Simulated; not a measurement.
Li$_{2}$GePbS$_{4}$ (8 atoms in the cell), run with an electronic-structure code.

```
crystal:
  lattice:
    - [-3.273975, 3.273975, 3.895349]
    - [3.273975, -3.273975, 3.895349]
    - [3.273975, 3.273975, -3.895349]
  atoms:
    - { symbol: Pb, position: [0.0, 0.0, 0.0] }
    - { symbol: Ge, position: [0.5, 0.5, 0.0] }
    - { symbol: S, position: [0.4654, 0.4654, 0.606] }
    - { symbol: S, position: [0.5346, 0.1406, 0.0] }
    - { symbol: S, position: [0.8594, 0.8594, 0.394] }
    - { symbol: S, position: [0.1406, 0.5346, 0.0] }
    - { symbol: Li, position: [0.75, 0.25, 0.5] }
    - { symbol: Li, position: [0.25, 0.75, 0.5] }
  symmetry: { tolerance: 0.0003 }
kpoints:
  mp_grid: { grid: [4, 3, 5], shift: [0, 0, 0] }
magnetization:
  spin_polarized: false
scf:
  occupations: { method: fermi_dirac }
  max_iter: 50
hamiltonian:
  pseudopotentials: { kind: paw }
  xc: pbe
basis:
  ecutwfc: 420
output:
  forces: true
  stress: true
  eigenvalues: true
```

Command:
```bash
dft run input.yaml --threads 1 --pin off --max-ram 2560MiB --backend cpu --events-out ev --progress --plain --runs-dir out
```

Q: What does the convergence history look like?

A: The run converged; it took 6 iterations. The residual falls at every step. The input holds an odd setting (a mesh that breaks the symmetry). The SCF closed, but its energy differs from that of a run with usual settings by more than 1 meV per atom.

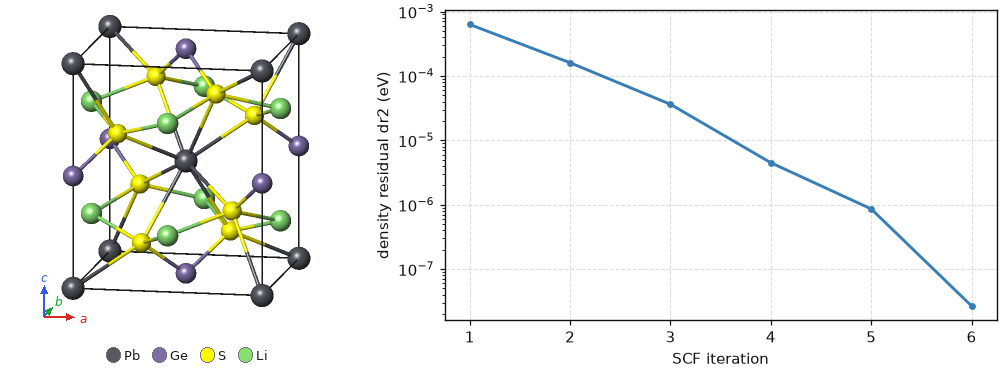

Beside the plot: the structure in its conventional cell.

SCF iterations of a calculation: density residual dr2. The starting density is a sum of atomic densities corrected by a trained network, so the first residual is already small.

Time and hardware: of two timed runs behind this (inputs of 8 atoms), the shorter took 7.7 s of wall time and the longer 18 s, on one thread of Arm Neoverse V1. The hosts were shared with other jobs. The program was a development build.
